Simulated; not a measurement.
# Single-point calculation, with input and output: SiC

System: SiC (slab, 12 atoms in the cell).
Method: DFT PBE, scalar-relativistic, plane waves, PAW, no spin polarisation.

The structure derives from an entry of the Crystallography Open Database. It belongs to a series of runs on one base structure; here: vacuum without dipole correction: 15.

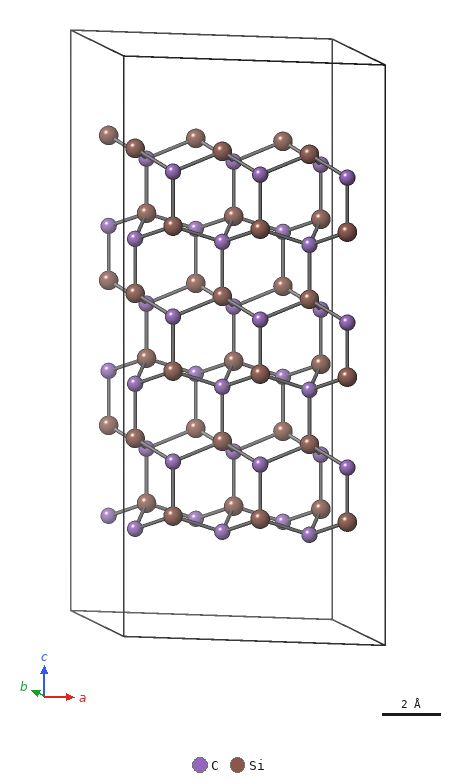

The input geometry (ball-and-stick view of the 3 × 2 repeat of the cell, with the vacuum cut short, seen slightly off an axis). An atom can appear more than once, as a periodic image. Near neighbours in the periodic cell (some may lie outside the picture): C has 3 Si at 1.89 Å; Si has 4 C at 1.89 to 1.91 Å; C has 4 Si at 1.89 to 1.91 Å; Si has 3 C at 1.89 Å.

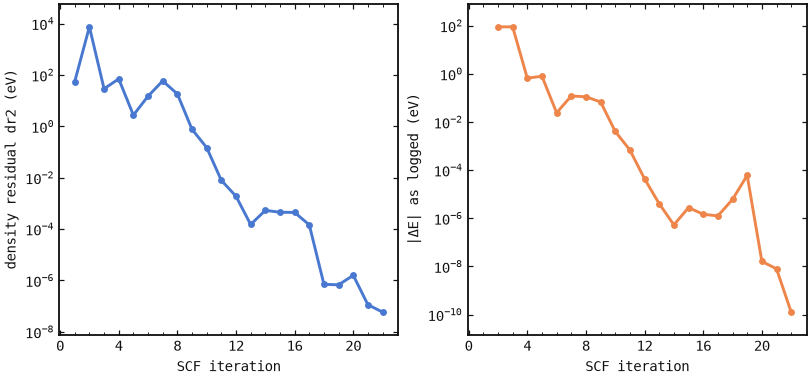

Convergence of the self-consistent field: density residual dr2 and size of the energy change against the SCF iteration. The residual falls unevenly and jumps up by a factor of two or more 6 times on the way down.

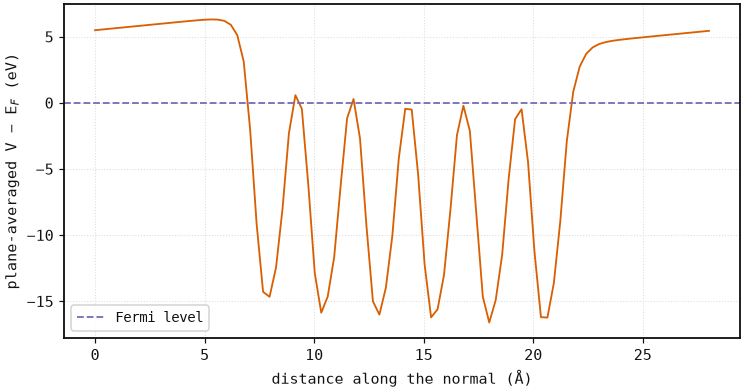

Plane average of the electrostatic potential energy of an electron across the cell, from the Fermi level.

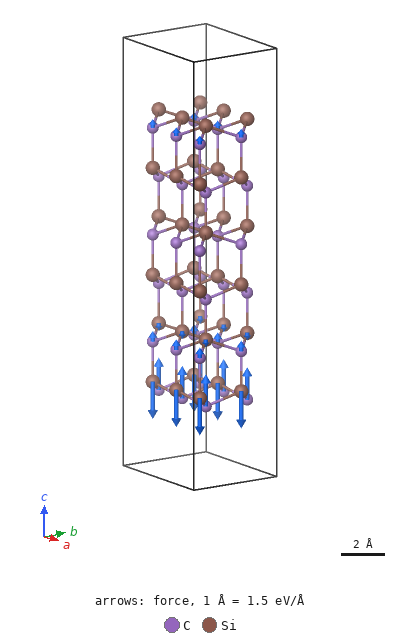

Forces on the atoms as blue arrows (ball-and-stick view of the 3 × 2 repeat of the cell, with the vacuum cut short, seen slightly off an axis). The largest act on Si2 (2.65 eV/Å); C1 (2.29 eV/Å). Atoms are counted from 1 in the order of the input and aren't labelled in the picture. The geometry is not a stationary point of this energy.

The input that produced these results follows, with the program's output.

Input file:
```yaml
crystal:
  lattice:
    - [3.0917664104, 0.0, 0.0]
    - [-1.5458832052, 2.6775482539, 0.0]
    - [0.0, 0.0, 28.3148762731]
  atoms:
    - { symbol: C, position: [0.3333333333, 0.6666666667, 0.264878431] }
    - { symbol: Si, position: [0.6666666667, 0.3333333333, 0.2871219802] }
    - { symbol: C, position: [0.6666666667, 0.3333333333, 0.3544783487] }
    - { symbol: Si, position: [0.3333333333, 0.6666666667, 0.376721898] }
    - { symbol: C, position: [0.3333333333, 0.6666666667, 0.4440782665] }
    - { symbol: Si, position: [0.6666666667, 0.3333333333, 0.4663218158] }
    - { symbol: C, position: [0.6666666667, 0.3333333333, 0.5336781842] }
    - { symbol: Si, position: [0.3333333333, 0.6666666667, 0.5559217335] }
    - { symbol: C, position: [0.3333333333, 0.6666666667, 0.623278102] }
    - { symbol: Si, position: [0.6666666667, 0.3333333333, 0.6455216513] }
    - { symbol: C, position: [0.6666666667, 0.3333333333, 0.7128780198] }
    - { symbol: Si, position: [0.3333333333, 0.6666666667, 0.735121569] }
basis:
  ecutwfc: 420
kpoints:
  mp_grid: { grid: [9, 9, 1] }
hamiltonian:
  xc: pbe
scf:
  occupations: { method: gaussian, width: 0.05 }
output:
  forces: true
  stress: true
  eigenvalues: true
```

Run as:
```bash
dft run input.yaml --threads 1 --pin off --max-ram 2560MiB --backend cpu --events-out ev --progress --plain --runs-dir out
```

The program's output:
```
Engine: dft, x86_64-unknown-linux-gnu
Pseudopotentials: kind: paw
Pseudopotential: C, paw, valence charge 4, recommended cutoff 420 eV (normal), C.paw
Pseudopotential: Si, paw, valence charge 4, recommended cutoff 420 eV (normal), Si.paw
Functional definition: PBE
  parameter kappa = 0.804
  parameter beta = 0.06672455060314922
  exchange = pbe_x(kappa = kappa, mu = beta*pi^2/3)
  correlation = pbe_c(beta = beta)
Crystal: 12 atoms, lattice volume = 234.401 Å³
Basis set: ecut = 420 eV, 4583 PW (Γ), exchange–correlation on 48×48×384 points (8 copies of the dense FFT grid, shifted against one another)
Bands: 36, of which v1, the nominal top of the filled ones, is band 24 counted from 1 (23 counted from 0)
Symmetry: 6 space group operations
Space group: P3m1 (ITA 156), of the structure as read, at distance tolerance 6.2e-5 Å
k-points: 12 of 81 (time reversal used)
Non-local potential: C, projectors of the file, l = 0: 2, l = 1: 2, l = 2: 1
Non-local potential: Si, projectors of the file, l = 0: 2, l = 1: 2, l = 2: 2
PAW form: soft (Blöchl's): semilocal exchange-correlation on the pseudo side does not see the compensation charge
PAW one-centre angular grid: C, 110 points (default); XC on 64 Gauss nodes
PAW one-centre angular grid: Si, 110 points (default); XC on 64 Gauss nodes
Initial density: superposition of atomic densities (neutral atoms: chi_scale 0, normalization atom), corrected by the library's trained network
Initial wavefunctions: pseudopotential atomic-orbital guess
Functional: x = pbe(κ = 0.804, μ = 0.2195149727645171), c = pbe(β = 0.06672455060314922)
SCF iter   1: F=—  HF=-5319.220975 eV  |F-HF|=—  |Δ(HF+E_count)|=         —  Δρ=2.56e-2  dr2=5.58e1  ethr=1.77e-3  ⟨swp⟩=8.2  Hψ=2661  notcnv=0  defer=37
preconditioner: auto → Resta (q_TF=auto, 2.095 Å⁻¹)  ε∞=3.3  [insulator: Δε(μ)=0.385 eV  Ē_g=11.200 eV  σ=0.050 eV  W_gap=1.00  n_scr=18 (ndim 8)  ℏωp=16.8 eV  f_vac=0.401  D(μ)=0.00/eV (n_scr^D=0)  ε∞_Penn≈3.3  vacuum switching on, ρ_ref=9.1e-3 e/Å³]
SCF iter   2: F=—  HF=-5409.016521 eV  |F-HF|=—  |Δ(HF+E_count)|=    8.98e1  Δρ=1.98e-1  dr2=7.54e3  ethr=1.77e-3  ⟨swp⟩=15.4  Hψ=3226  notcnv=0  defer=79  recentre
preconditioner: auto → LDOS  [insulator: Δε(μ)=0.076 eV  Ē_g=11.455 eV  σ=0.050 eV  W_gap=0.51  n_scr=18 (ndim 8)  ℏωp=16.5 eV  f_vac=0.405  D(μ)=3.51/eV (n_scr^D=14)  ε∞_Penn≈3.1  β→1.0]
SCF iter   3: F=—  HF=-5318.751672 eV  |F-HF|=—  |Δ(HF+E_count)|=    9.03e1  Δρ=1.57e-2  dr2=2.91e1  ethr=1.77e-3  ⟨swp⟩=7.7  Hψ=2052  notcnv=0  defer=76
SCF iter   4: F=—  HF=-5319.414848 eV  |F-HF|=—  |Δ(HF+E_count)|=   6.63e-1  Δρ=3.47e-2  dr2=7.09e1  ethr=1.77e-3  ⟨swp⟩=4.5  Hψ=665  notcnv=0  defer=69  recentre
SCF iter   5: F=—  HF=-5318.611433 eV  |F-HF|=—  |Δ(HF+E_count)|=   8.03e-1  Δρ=4.35e-3  dr2=2.75e0  ethr=1.77e-3  ⟨swp⟩=3.8  Hψ=609  notcnv=0  defer=64
SCF iter   6: F=—  HF=-5318.635676 eV  |F-HF|=—  |Δ(HF+E_count)|=   2.42e-2  Δρ=1.23e-2  dr2=1.50e1  ethr=1.77e-3  ⟨swp⟩=1.8  Hψ=409  notcnv=0  defer=64  recentre
SCF iter   7: F=—  HF=-5318.756975 eV  |F-HF|=—  |Δ(HF+E_count)|=   1.21e-1  Δρ=2.81e-2  dr2=5.90e1  ethr=1.77e-3  ⟨swp⟩=2.3  Hψ=402  notcnv=0  defer=65
SCF iter   8: F=—  HF=-5318.644543 eV  |F-HF|=—  |Δ(HF+E_count)|=   1.12e-1  Δρ=1.45e-2  dr2=1.83e1  ethr=1.77e-3  ⟨swp⟩=2.0  Hψ=529  notcnv=0  defer=64
SCF iter   9: F=—  HF=-5318.576134 eV  |F-HF|=—  |Δ(HF+E_count)|=   6.84e-2  Δρ=2.45e-3  dr2=7.69e-1  ethr=1.77e-3  ⟨swp⟩=1.0  Hψ=379  notcnv=0  defer=64
SCF iter  10: F=—  HF=-5318.572070 eV  |F-HF|=—  |Δ(HF+E_count)|=   4.06e-3  Δρ=1.12e-3  dr2=1.49e-1  ethr=1.60e-3  ⟨swp⟩=1.0  Hψ=368  notcnv=0  defer=64
SCF iter  11: F=—  HF=-5318.571387 eV  |F-HF|=—  |Δ(HF+E_count)|=   6.83e-4  Δρ=2.56e-4  dr2=7.89e-3  ethr=3.11e-4  ⟨swp⟩=3.0  Hψ=445  notcnv=0  defer=64
SCF iter  12: F=—  HF=-5318.571430 eV  |F-HF|=—  |Δ(HF+E_count)|=   4.34e-5  Δρ=1.92e-4  dr2=1.90e-3  ethr=1.64e-5  ⟨swp⟩=1.2  Hψ=371  notcnv=0  defer=64
SCF iter  13: F=—  HF=-5318.571434 eV  |F-HF|=—  |Δ(HF+E_count)|=   4.02e-6  Δρ=7.50e-5  dr2=1.51e-4  ethr=3.96e-6  ⟨swp⟩=1.2  Hψ=406  notcnv=0  defer=64
SCF iter  14: F=—  HF=-5318.571435 eV  |F-HF|=—  |Δ(HF+E_count)|=   5.33e-7  Δρ=8.64e-5  dr2=5.36e-4  ethr=3.15e-7  ⟨swp⟩=1.6  Hψ=437  notcnv=0  defer=64
SCF iter  15: F=—  HF=-5318.571432 eV  |F-HF|=—  |Δ(HF+E_count)|=   2.79e-6  Δρ=7.61e-5  dr2=4.53e-4  ethr=3.15e-7  ⟨swp⟩=1.0  Hψ=368  notcnv=0  defer=64
SCF iter  16: F=—  HF=-5318.571431 eV  |F-HF|=—  |Δ(HF+E_count)|=   1.47e-6  Δρ=6.94e-5  dr2=4.45e-4  ethr=3.15e-7  ⟨swp⟩=1.0  Hψ=368  notcnv=0  defer=64
SCF iter  17: F=—  HF=-5318.571432 eV  |F-HF|=—  |Δ(HF+E_count)|=   1.26e-6  Δρ=3.98e-5  dr2=1.46e-4  ethr=3.15e-7  ⟨swp⟩=1.0  Hψ=383  notcnv=0  defer=64
SCF iter  18: F=—  HF=-5318.571426 eV  |F-HF|=—  |Δ(HF+E_count)|=   6.10e-6  Δρ=4.99e-6  dr2=7.04e-7  ethr=3.03e-7  ⟨swp⟩=1.0  Hψ=368  notcnv=0  defer=64
SCF iter  19: F=—  HF=-5318.571487 eV  |F-HF|=—  |Δ(HF+E_count)|=   6.08e-5  Δρ=5.84e-6  dr2=6.77e-7  ethr=1.47e-9  ⟨swp⟩=2.3  Hψ=758  notcnv=0  defer=64
SCF iter  20: F=—  HF=-5318.571487 eV  |F-HF|=—  |Δ(HF+E_count)|=   1.62e-8  Δρ=5.46e-6  dr2=1.58e-6  ethr=1.41e-9  ⟨swp⟩=1.2  Hψ=412  notcnv=0  defer=64  recentre
SCF iter  21: F=—  HF=-5318.571487 eV  |F-HF|=—  |Δ(HF+E_count)|=   7.97e-9  Δρ=2.46e-6  dr2=1.13e-7  ethr=1.41e-9  ⟨swp⟩=1.0  Hψ=368  notcnv=0  defer=64
SCF iter  22: F=-5318.571487 eV  HF=-5318.571487 eV  |F-HF|=4.25e-8  |Δ(HF+E_count)|=  1.27e-10  Δρ=1.89e-6  dr2=5.86e-8  ethr=2.08e-10  ⟨swp⟩=21.3  Hψ=3252  notcnv=0
SCF 1 converged in 22 iterations: F = -5318.571487 eV  dr2 = 5.86e-8
  greatest PAW one-centre occupation: 0.662 electrons in one spin orbital (limit 2), on the C atom at site 0 (counted from 0), in its partial waves of l = 0
SCF converged after 22 iterations
Free energy (F): -5318.571487 eV
Harris-Foulkes:  -5318.571487 eV  (|F-HF|=4.25e-8)
Internal energy: -5318.550824 eV  (E = F + TS)
E sigma→0 (E₀):  -5318.561155 eV
Entropy (-TS):   -0.020663 eV (-1.722 meV/atom)
Fermi energy:    2.947050 eV
--- Per-component energies (eV) ---
  E_band       = -172.824790
  E_kinetic    = 801.355831
  E_local      = -26354.319987  (includes V_loc(G=0)·N_el)
  E_nonlocal   = 311.017079
  E_hartree    = 12885.879811
  E_xc         = -627.578440
  E_vxc        = -648.857006  (∫ρ·V_xc dr)
  E_paw        = -3671.184683  (= ΣΔE_a)
  E_vpaw       = -53.750621  (= ΣTr[D̂ρ^β])
  E_aug_tail   = 0.000074  (compensation charges beyond the density's cutoff)
  E_ewald      = 11336.279492
  E_smearing   = -0.020663  (= −TS)
  E_closure    = 0.000000  (closes the sum)
  Σ components = -5318.571487   (vs F -5318.571487, Δ=0.00e0)
--- Forces (eV/Å), atoms counted from 1 ---
  atom   1  C      0.00000000    -0.00000000     2.29375553
  atom   2  Si    -0.00000000     0.00000000    -2.64947111
  atom   3  C      0.00000000     0.00000000     0.74829403
  atom   4  Si     0.00000000    -0.00000000    -0.53758541
  atom   5  C      0.00000000    -0.00000000     0.34776046
  atom   6  Si     0.00000000     0.00000000    -0.34444938
  atom   7  C      0.00000000     0.00000000     0.27982470
  atom   8  Si     0.00000000    -0.00000000    -0.28560626
  atom   9  C     -0.00000000    -0.00000000     0.26265056
  atom  10  Si     0.00000000     0.00000000    -0.42876207
  atom  11  C      0.00000000     0.00000000     0.60138578
  atom  12  Si     0.00000000    -0.00000000    -0.28782807
  max |Σ_I F_I| component: 3.12e-5 eV/Å
--- Stress (GPa, compression-positive) ---
       -0.065225       0.000000       0.000000
        0.000000      -0.065225       0.000000
        0.000000      -0.000000      -0.050189
  P = ⅓ Tr σ = -0.0602 GPa (-0.602 kbar)
--- Band table (eV; the first three rows and the last of 12) ---
  k-point 0: bands = ["-13.4137", "-12.8546", "-12.2220", "-11.4462", "-10.6008", "-9.4436", "-6.1225", "-4.6918", "-3.0189", "-1.2067", "0.5862", "0.5862", "0.5999", "0.9715", "0.9715", "1.3083", "1.3083", "1.6318", "1.6318", "2.0333", "2.0333", "2.6093", "2.9791", "3.1101", "3.1101", "6.6953", "7.2293", "7.5385", "7.8335", "8.4060", "8.4987", "8.4987", "8.5521", "8.8396", "8.9091", "8.9091"]
  k-point 1: bands = ["-13.2038", "-12.6462", "-12.0169", "-11.2462", "-10.4078", "-9.2479", "-5.9421", "-4.5373", "-2.9112", "-1.2003", "-0.4766", "-0.0189", "0.2602", "0.2925", "0.4750", "0.6717", "1.0100", "1.0462", "1.1697", "1.4135", "1.8419", "2.1668", "2.8382", "2.8948", "2.9968", "7.0871", "7.5283", "7.7667", "7.9766", "8.1456", "8.4441", "8.7894", "8.8459", "8.9544", "9.0668", "9.2687"]
  k-point 2: bands = ["-12.5852", "-12.0334", "-11.4153", "-10.6638", "-9.8514", "-8.6812", "-5.4590", "-4.2165", "-2.9915", "-2.4575", "-2.0259", "-1.7145", "-1.1782", "-0.8777", "-0.3894", "-0.2026", "0.0538", "0.3102", "0.4775", "0.9106", "1.0035", "1.3824", "2.4084", "2.8755", "2.9683", "6.0755", "6.4521", "6.9514", "7.5943", "7.9994", "8.3607", "8.5353", "8.9021", "9.2535", "9.5601", "9.6654"]
  k-point 11: bands = ["-9.2135", "-9.1279", "-8.8927", "-8.6439", "-8.3045", "-6.7461", "-5.6809", "-5.4959", "-4.9832", "-4.7578", "-4.6208", "-4.2198", "-4.0919", "-3.5184", "-3.4545", "-2.8609", "-2.1934", "-1.6927", "-1.4494", "-1.1811", "-0.6447", "-0.2775", "0.3944", "3.1172", "3.2070", "4.6219", "5.7976", "7.2020", "7.3980", "7.9146", "8.6128", "8.7577", "9.6072", "9.7496", "10.2997", "10.3068"]
```

Key numbers:

```tsv
quantity	value
outcome	converged
electrons treated	48
free energy	−5318.5715 eV
Fermi energy	2.947 eV
gap on the k-point mesh	none (metallic)
largest force (length of the vector)	2.649 eV/Å
hardware	1 thread of Intel Xeon (Sapphire Rapids), 32 GiB of memory available, shared host
wall time	12 s
peak memory	0.48 GiB
```
